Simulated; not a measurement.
**Run report: SiO$_{2}$, geometry relaxation (part 2 of 2)**

The same run, continued: SiO$_{2}$ (R32, 9 atoms in the cell); DFT r2SCAN, scalar-relativistic, plane waves, PAW, no spin polarisation; cutoff 500 eV, 6×6×6 k-mesh, Gaussian smearing of 0.02 eV. The structure derives from a Materials Project entry. It belongs to a series of runs on one base structure; here: dispersion relaxed: r2SCAN, none.

Geometry of the input (Å; fractional positions):
```
3.9756  2.2953  2.6165
-3.9756  2.2953  2.6165
0.0000  -4.5906  2.6165
Si 0.7157  0.2843  0.5000
Si 0.5000  0.7157  0.2843
Si 0.2843  0.5000  0.7157
O  0.3095  0.6905  0.5000
O  0.5000  0.3095  0.6905
O  0.6905  0.5000  0.3095
O  -0.0000  0.3335  0.6665
O  0.6665  0.0000  0.3335
O  0.3335  0.6665  0.0000
```

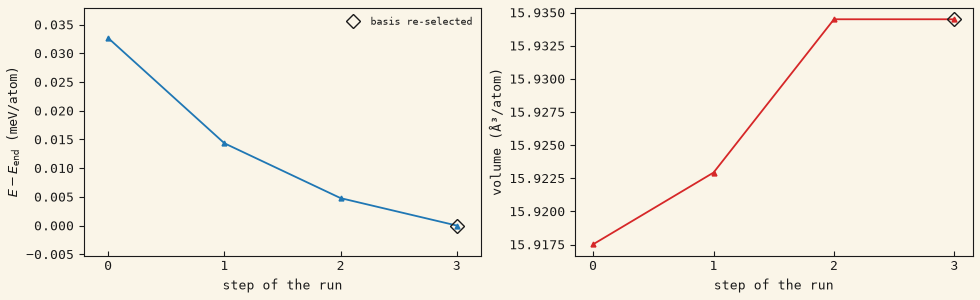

*Progress of the relaxation, step by step (the first geometry is step 0 here and step 1 in the log).*

Over 2 geometry steps the energy falls by next to nothing (0.0 meV per atom). Largest force component: 0.097 eV/Å at the start, 0.0063 eV/Å at the end. Pressure: 0.02 GPa at the start and 0.00 GPa at the end. No atom moves by more than 0.005 Å relative to the cell. A last SCF at the same geometry on a re-selected plane-wave basis shifts the energy by next to nothing (0.0 meV per atom).

```
basis re-selected at this cell: Δ(F+E_penalty+E_count) = -4.386e-5 eV, ΔP = -0.001 GPa vs the last step (what re-selecting the basis moved, of the pressure what is left beyond the Pulay correction that the steps carried, after the strain that the cell walked since its last selection, with what the two solves' SCF thresholds leave and, on support functions, any second-order correction that the steps lacked; it is no measure of the basis error at this ecutwfc). This SCF's stress stands 8.53e-3 GPa from its target on what of the cell is left free (relax.cell.stress_tol is 5.00e-2 GPa) and its largest allowed force component is 6.30e-3 eV/Å (relax.f_tol is 1.00e-2 eV/Å): within both
SCF converged after 7 iterations
Free energy (F): -5339.939849 eV
Harris-Foulkes:  -5339.939849 eV  (|F-HF|=2.14e-10)
Internal energy: -5339.939849 eV  (E = F + TS)
E sigma→0 (E₀):  -5339.939849 eV
Fermi energy:    3.061720 eV
--- Per-component energies (eV) ---
  E_band       = -343.353334
  E_kinetic    = 1215.003457
  E_local      = -3853.001885  (includes V_loc(G=0)·N_el)
  E_nonlocal   = 353.932287
  E_hartree    = 1461.742573
  E_xc         = -600.237963
  E_vxc        = -794.958585  (∫ρ·V_xc dr)
  E_paw        = -2525.326435  (= ΣΔE_a)
  E_vpaw       = -238.194409  (= ΣTr[D̂ρ^β])
  E_aug_tail   = 0.006112  (compensation charges beyond the density's cutoff)
  E_vtau       = 50.374053  (kinetic-family band-sum trace: ∫τ·v_τ [+ j·A + Jᵃ·Aᵃ] dr)
  E_ewald      = -1391.637051
  E_core_change = -0.420944  (= ΣΔE_core)
  E_smearing   = -0.000000  (= −TS)
  E_closure    = 0.000000  (closes the sum)
  Σ components = -5339.939849   (vs F -5339.939849, Δ=0.00e0)
--- Forces (eV/Å), atoms counted from 1 ---
  atom   1  Si     0.00543720     0.00000000     0.00000000
  atom   2  Si    -0.00271860     0.00470875     0.00000000
  atom   3  Si    -0.00271860    -0.00470875     0.00000000
  atom   4  O     -0.00075836     0.00000000     0.00000000
  atom   5  O      0.00037918    -0.00065676    -0.00000000
  atom   6  O      0.00037918     0.00065676    -0.00000000
  atom   7  O     -0.00314988     0.00545575    -0.00000000
  atom   8  O     -0.00314988    -0.00545575     0.00000000
  atom   9  O      0.00629976    -0.00000000     0.00000000
  max |Σ_I F_I| component: 8.64e-17 eV/Å
--- Stress (GPa, compression-positive) ---
        0.001181      -0.000000      -0.000000
       -0.000000       0.001181       0.000000
       -0.000000       0.000000      -0.008531
  P = ⅓ Tr σ = -0.0021 GPa (-0.021 kbar)
--- Band table (eV; the first three rows and the last of 32) ---
  k-point 0: bands = ["-20.4445", "-18.8897", "-18.8897", "-18.4860", "-18.3376", "-18.3376", "-8.4504", "-8.4504", "-5.7976", "-5.0997", "-5.0997", "-4.7192", "-3.8994", "-2.7277", "-2.7277", "-1.9462", "-1.8754", "-1.8754", "-1.8103", "-0.9729", "-0.9729", "-0.4776", "-0.4776", "-0.1260", "6.2442", "9.7932", "10.2115", "10.3880", "10.3880", "11.0798", "11.0798", "11.8276", "11.8833"]
  k-point 1: bands = ["-20.3971", "-19.1181", "-18.7374", "-18.4724", "-18.3708", "-18.3024", "-8.7273", "-8.0327", "-5.7926", "-5.1914", "-5.0562", "-4.7607", "-3.8850", "-2.7699", "-2.6545", "-2.0876", "-1.8906", "-1.8646", "-1.7568", "-1.0118", "-0.9576", "-0.6734", "-0.3434", "-0.1902", "6.5058", "9.5685", "10.1702", "10.4444", "10.5700", "11.0046", "11.2991", "11.7978", "11.9073"]
  k-point 2: bands = ["-20.2797", "-19.3657", "-18.6683", "-18.4338", "-18.3865", "-18.2898", "-8.8767", "-7.5458", "-5.8183", "-5.3131", "-5.0408", "-4.8561", "-3.8598", "-2.8056", "-2.5619", "-2.3431", "-1.8391", "-1.8163", "-1.7402", "-1.0719", "-0.9882", "-0.8732", "-0.3675", "-0.1934", "7.1887", "9.0210", "9.8379", "10.5039", "10.9293", "11.2348", "11.7235", "11.9070", "12.1007"]
  k-point 31: bands = ["-19.5764", "-19.5036", "-19.5036", "-18.4153", "-18.2962", "-18.2962", "-7.6463", "-6.8801", "-6.8801", "-5.6657", "-4.9905", "-4.9905", "-3.8377", "-2.9774", "-2.4994", "-2.4994", "-2.2392", "-1.2708", "-1.2708", "-1.1227", "-1.1227", "-1.1174", "-0.9069", "-0.9069", "9.2007", "9.6754", "10.3245", "10.3245", "10.9201", "10.9201", "11.7510", "11.8494", "13.0386"]
--- Relaxed structure (3 steps of the walk, 3 accepted, 1 SCFs on fresh bases) ---
  F+E_penalty+E_count = -5339.93984939 eV   max|allowed force component| = 6.300e-3 eV/Å   (the final SCF, on the basis selected at the relaxed cell)
  cell:  # Å, volume = 143.4104 Å³
    - [3.978014168085873, 2.2967075507845243, 2.616119102594401]
    - [-3.978014168085873, 2.2967075507845243, 2.616119102594401]
    - [2.0871168404496389e-19, -4.5934151015690485, 2.616119102594401]
  atoms:
    - { symbol: Si, position: [0.7153517823970491, 0.2846482176029509, 0.5] }
    - { symbol: Si, position: [0.5, 0.715351782397049, 0.28464821760295095] }
    - { symbol: Si, position: [0.2846482176029509, 0.5, 0.7153517823970491] }
    - { symbol: O, position: [0.3095541187230238, 0.6904458812769761, 0.5000000000000001] }
    - { symbol: O, position: [0.5, 0.30955411872302385, 0.6904458812769761] }
    - { symbol: O, position: [0.6904458812769761, 0.5, 0.30955411872302374] }
    - { symbol: O, position: [-5.551115123125783e-17, 0.33383101397256276, 0.6661689860274371] }
    - { symbol: O, position: [0.6661689860274372, 0.0, 0.33383101397256276] }
    - { symbol: O, position: [0.33383101397256276, 0.6661689860274371, 0.0] }
```

Trajectory as extended XYZ (Å, eV, eV/Å), 4 frames, from step=1 to step=4:
```
9
Lattice="3.9756 2.2953 2.6165 -3.9756 2.2953 2.6165 0.0000 -4.5906 2.6165" Properties=species:S:1:pos:R:3:forces:R:3 step=1 energy=-5339.93955 pressure_GPa=0.02
Si    1.7148    0.0000    3.9248   -0.0970   0.0000   0.0000
Si   -0.8574    1.4851    3.9248    0.0485  -0.0840   0.0000
Si   -0.8574   -1.4851    3.9248    0.0485   0.0840   0.0000
O    -1.5148    0.0000    3.9248   -0.0012   0.0000   0.0000
O     0.7574   -1.3118    3.9248    0.0006  -0.0010   0.0000
O     0.7574    1.3118    3.9248    0.0006   0.0010   0.0000
O    -1.3259   -2.2940    2.6165    0.0032  -0.0056   0.0000
O     2.6496   -0.0013    2.6165    0.0032   0.0056   0.0000
O    -1.3237    2.2953    2.6165   -0.0065   0.0000   0.0000
9
Lattice="3.9763 2.2957 2.6165 -3.9763 2.2957 2.6165 0.0000 -4.5914 2.6165" Properties=species:S:1:pos:R:3:forces:R:3 step=2 energy=-5339.93972 pressure_GPa=0.02
Si    1.7142    0.0000    3.9247   -0.0558   0.0000   0.0000
Si   -0.8571    1.4846    3.9247    0.0279  -0.0483   0.0000
Si   -0.8571   -1.4846    3.9247    0.0279   0.0483   0.0000
O    -1.5149    0.0000    3.9247   -0.0028   0.0000   0.0000
O     0.7574   -1.3119    3.9247    0.0014  -0.0025   0.0000
O     0.7574    1.3119    3.9247    0.0014   0.0025   0.0000
O    -1.3265   -2.2938    2.6165    0.0003  -0.0005   0.0000
O     2.6497   -0.0019    2.6165    0.0003   0.0005   0.0000
O    -1.3232    2.2957    2.6165   -0.0006   0.0000   0.0000
9
Lattice="3.9780 2.2967 2.6161 -3.9780 2.2967 2.6161 0.0000 -4.5934 2.6161" Properties=species:S:1:pos:R:3:forces:R:3 step=3 energy=-5339.93981 pressure_GPa=-0.00
Si    1.7133    0.0000    3.9242    0.0055   0.0000   0.0000
Si   -0.8567    1.4838    3.9242   -0.0027   0.0047   0.0000
Si   -0.8567   -1.4838    3.9242   -0.0027  -0.0047   0.0000
O    -1.5152    0.0000    3.9242   -0.0008   0.0000   0.0000
O     0.7576   -1.3122    3.9242    0.0004  -0.0007   0.0000
O     0.7576    1.3122    3.9242    0.0004   0.0007   0.0000
O    -1.3280   -2.2933    2.6161   -0.0031   0.0054   0.0000
O     2.6500   -0.0034    2.6161   -0.0031  -0.0054   0.0000
O    -1.3220    2.2967    2.6161    0.0063   0.0000   0.0000
9
Lattice="3.9780 2.2967 2.6161 -3.9780 2.2967 2.6161 0.0000 -4.5934 2.6161" Properties=species:S:1:pos:R:3:forces:R:3 step=4 energy=-5339.93985 pressure_GPa=-0.00
Si    1.7133    0.0000    3.9242    0.0054   0.0000   0.0000
Si   -0.8567    1.4838    3.9242   -0.0027   0.0047   0.0000
Si   -0.8567   -1.4838    3.9242   -0.0027  -0.0047   0.0000
O    -1.5152    0.0000    3.9242   -0.0008   0.0000   0.0000
O     0.7576   -1.3122    3.9242    0.0004  -0.0007   0.0000
O     0.7576    1.3122    3.9242    0.0004   0.0007   0.0000
O    -1.3280   -2.2933    2.6161   -0.0032   0.0055   0.0000
O     2.6500   -0.0034    2.6161   -0.0032  -0.0055   0.0000
O    -1.3220    2.2967    2.6161    0.0063   0.0000   0.0000
```

The r2SCAN cell relaxation behind this (9 atoms in its input) took 42 s (wall time) on 2 threads of Intel Xeon Platinum 8488C (Sapphire Rapids), with a peak memory of 0.7 GiB. The command was `dft run input.yaml --threads 2 --pin off --max-ram 5120MiB --backend cpu --events-out ev --progress --plain --runs-dir out`. The host was shared with other jobs. The program was a development build.
